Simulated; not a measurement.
System: SiO₂, space group P3_121 (No. 152).

The given structure:
```xyz
9
Lattice="4.3460 -2.5090 0.0001 4.3460 2.5090 0.0001 0.0001 0.0000 5.5073" Properties=species:S:1:pos:R:3 pbc="T T T"
Si    2.0698   -1.1943    0.9179
Si    4.3461   -0.1188    2.7538
Si    6.6223   -1.1943    4.5896
O     3.6587    0.8267    3.8873
O     5.4597   -1.0721    3.4561
O     3.2324   -1.0721    2.0514
O     1.8011    0.2470    0.2160
O     5.0334    0.8267    1.6203
O     6.8910    0.2470    5.2916
```

Calculation: all atoms of one element of a crystal moved along a line, all else fixed, by plane-wave density functional theory with PAW datasets, free energies less that of the undisturbed cell; scalar-relativistic. Level: PBE, no spin polarisation.

wave cutoff 420 eV; k mesh 6×6×4; occupations Gaussian; smearing width 0.05 eV; k shift (0, 0, 0) (mesh steps); start relaxed; moved element O; direction (−0.4229, 0.7327, 0.5332) (Cartesian unit vector).

Describe the result: the energy change and force along the direction (sum over moved atoms) against displacement. The displacement takes the values −0.5000, −0.3750, −0.2500, −0.1250, 0.0000, 0.1250, 0.2500, 0.3750, 0.4375, 0.5000 Å.

The energy rises on both sides of the starting structure, which is therefore the lowest of these points. The energy change is 18.1 eV/cell at displacement −0.5000 Å and 18.1 eV/cell at 0.5000 Å; the lowest computed point is at displacement 0.0000 Å (0.0 eV/cell). The force along the direction (sum over moved atoms) falls from 97 eV/Å at displacement −0.5000 Å to −97 eV/Å at 0.5000 Å, and changes sign near 0.00 Å. The harmonic force constant k (E = k x²/2 near the start) is 96.6 eV/Å².

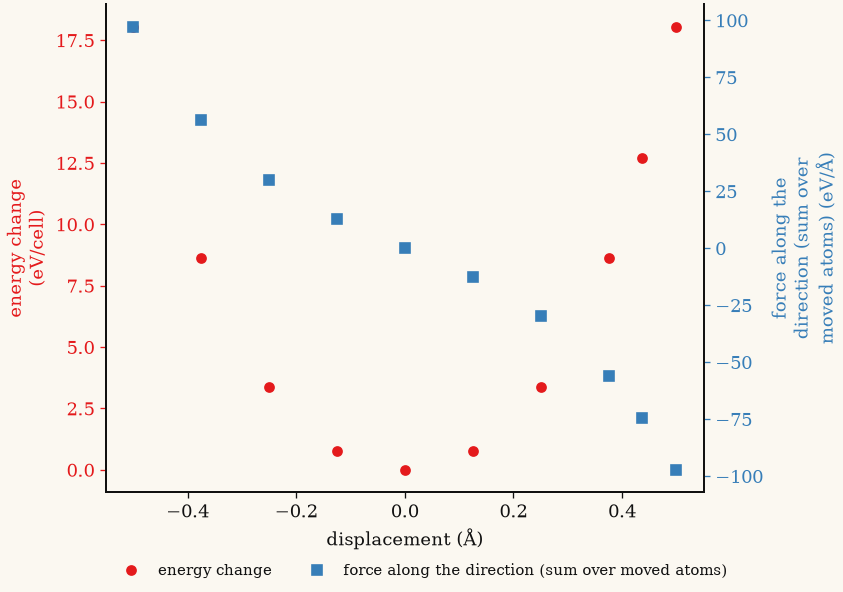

Note: atoms far too close at some points of the scan.

Time and hardware: 10 of the runs behind this (PBE single point; inputs of 9 atoms) needed 7.1 to 18 s of wall time each (median 13 s), on 2 threads of Arm Neoverse V2. Launch command: `dft run input.yaml --threads 2 --pin off --max-ram 5120MiB --backend cpu --events-out ev --progress --plain --runs-dir out`. The hosts were shared with other jobs. The program was a development build.
